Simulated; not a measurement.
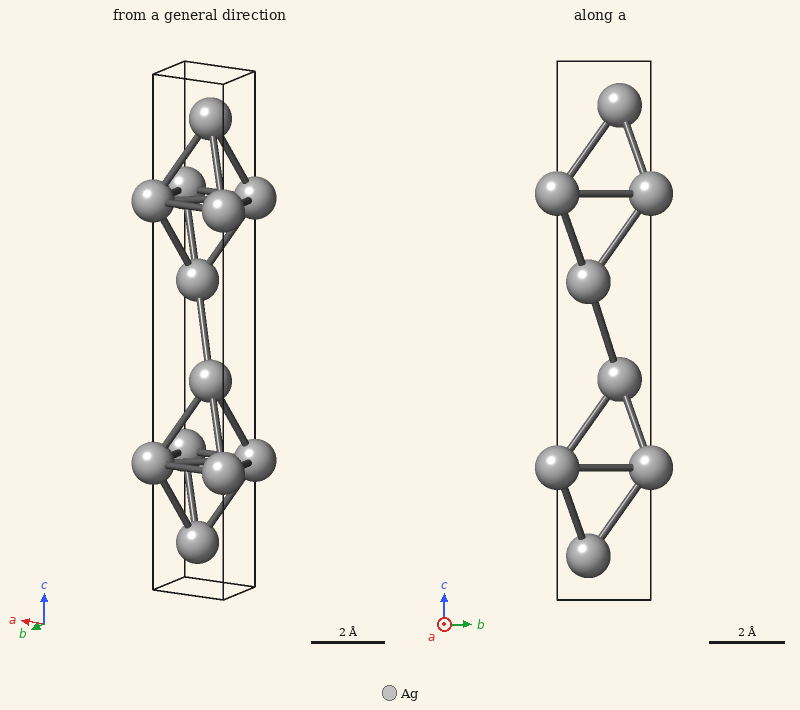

Ball-and-stick model, viewed from a general direction and along the a axis. Thin lines show the conventional unit cell, with boundary atoms drawn in all their periodic places.

Size of the cell: a = 2.889 Å, b = 2.889 Å, c = 14.405 Å, α = 90.00°, β = 90.00°, γ = 120.00°.

Question: How many atoms does the cell contain?

Answer: 6 (silver), counting shared atoms by their share.

Question: Name the space group.

Answer: P-3m1 (No. 164), with Ag on 2d, Ag on 2c and Ag on 2d.

Question: How do the bonded atoms link up through the crystal?

Answer: The bonds build a three-dimensional framework.

Provenance: a structure as deposited in the Crystallography Open Database. The cell was then strained or its atoms displaced on purpose. A calculation with the program used it as input.

The PBEsol single point behind this (6 atoms in its input) took 20 s (wall time) on 2 threads of Arm Neoverse V2, with a peak memory of 0.84 GiB. The host was shared with other jobs. The program was a development build.
